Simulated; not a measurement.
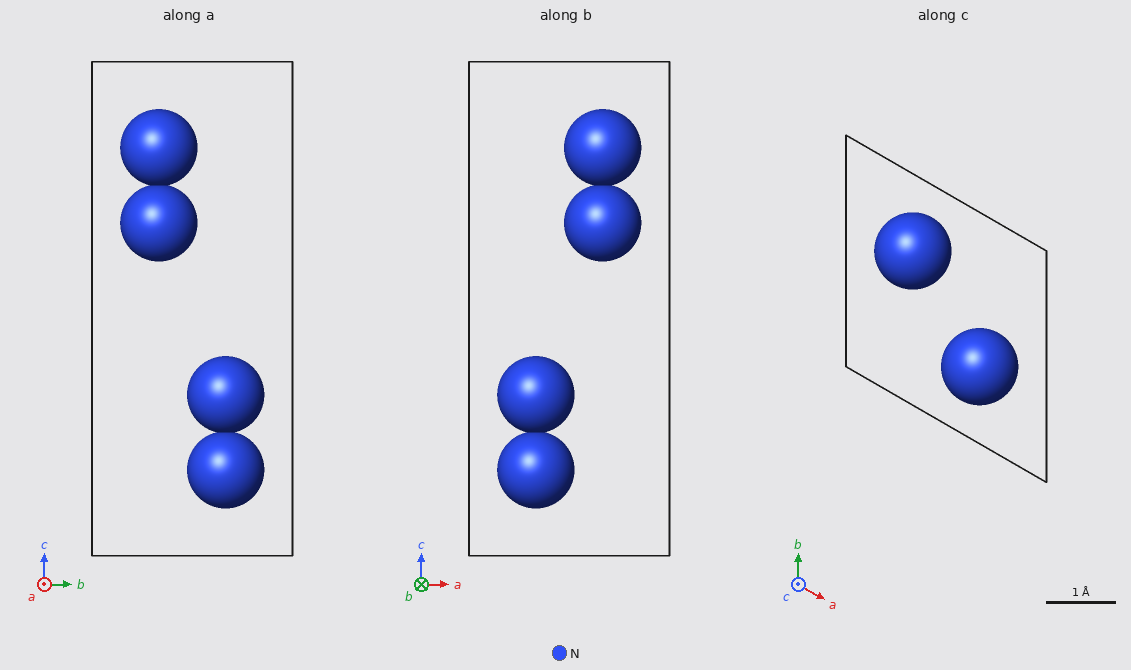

Drawn in the spheres-only manner and seen along the a axis, along the b axis and along the c axis. Lines trace the edges of the conventional unit cell. Finite groups of bonded atoms are drawn whole.

Cell parameters: a = 3.37 Å, b = 3.37 Å, c = 7.19 Å, α = 90.00°, β = 90.00°, γ = 120.00°.

How many atoms are there in one cell?

Answer. 4 (nitrogen), counting shared atoms by their share.

Which space group does it belong to?

Answer. P6_3/mmc (No. 194), with N on 4f.

Its origin is a structure listed in the Materials Project. The cell was then strained or its atoms displaced on purpose. It went into a calculation with the program.

At this level of theory the cell isn't at rest (force components up to 0.9 eV/Å), so its distances can differ from those at equilibrium, the more so the softer the solid.

Timing: the HSE06 single point behind this (4 atoms in its input) took 27 s (wall time) on 4 threads of Intel Xeon at 2.7 GHz, with a peak memory of 0.82 GiB. The host was shared, and the program was a development build.
